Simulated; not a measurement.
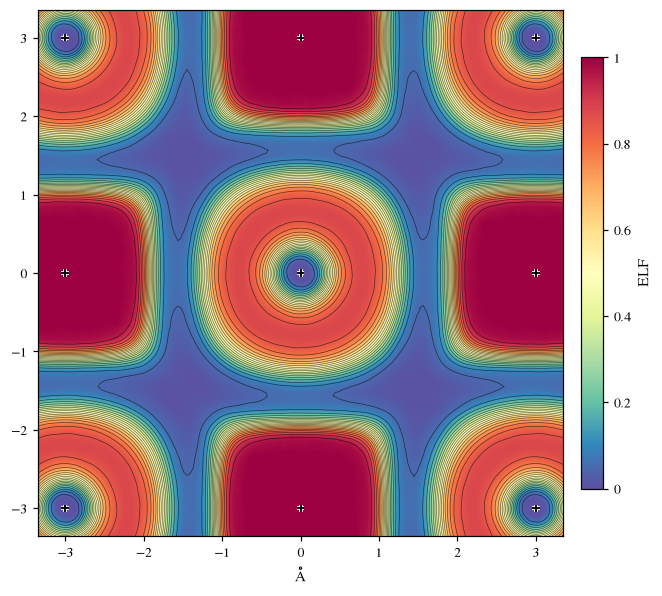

The electron localisation function on a plane through atoms (crosses mark nuclei in the plane).

Method: DFT, HSE06, plane waves, PAW.

Candidates:
A. Ag2S, a = 4.38 Å, b = 4.38 Å, c = 6.26 Å, α = 90.00°, β = 90.00°, γ = 90.00°. Space group I4/mmm; started from the antifluorite prototype, which need not be the ambient phase; changed on purpose from its base cell (uniaxial x strain +1.0%).
B. RbH, a = 6.00 Å, b = 6.00 Å, c = 6.00 Å, α = 90.00°, β = 90.00°, γ = 90.00°. Space group Fm-3m; started from the measured structure prototype, which need not be the ambient phase.
C. SrC2, a = 3.90 Å, b = 3.90 Å, c = 6.47 Å, α = 90.00°, β = 90.00°, γ = 90.00°. Space group I4/mmm; a cell that goes back to a database of computed crystals (as listed there, or changed since), not necessarily the ambient phase; started from the database structure prototype, which need not be the ambient phase; changed on purpose from its base cell (hydrostatic strain -4.9%); computed pressure about 11 GPa in this cell.

Which system is this?

Answer. Candidate B: RbH on the (100) plane of the conventional cell, which holds Rb and H. Rb–H (3.00 Å): the ELF climbs to about 1 towards the hydrogen.

Timing: 3 timed runs behind this (HSE06 single point; inputs of 2 to 3 atoms) took 4.9 s to 2.8 min of wall time each, on 2 to 4 threads of Arm Neoverse N1. Launch command of the longest: `dft run input.yaml --threads 2 --pin off --max-ram 2211MiB --backend cpu --events-out ev --progress --plain --runs-dir out`. The hosts were shared, and the program was a development build.
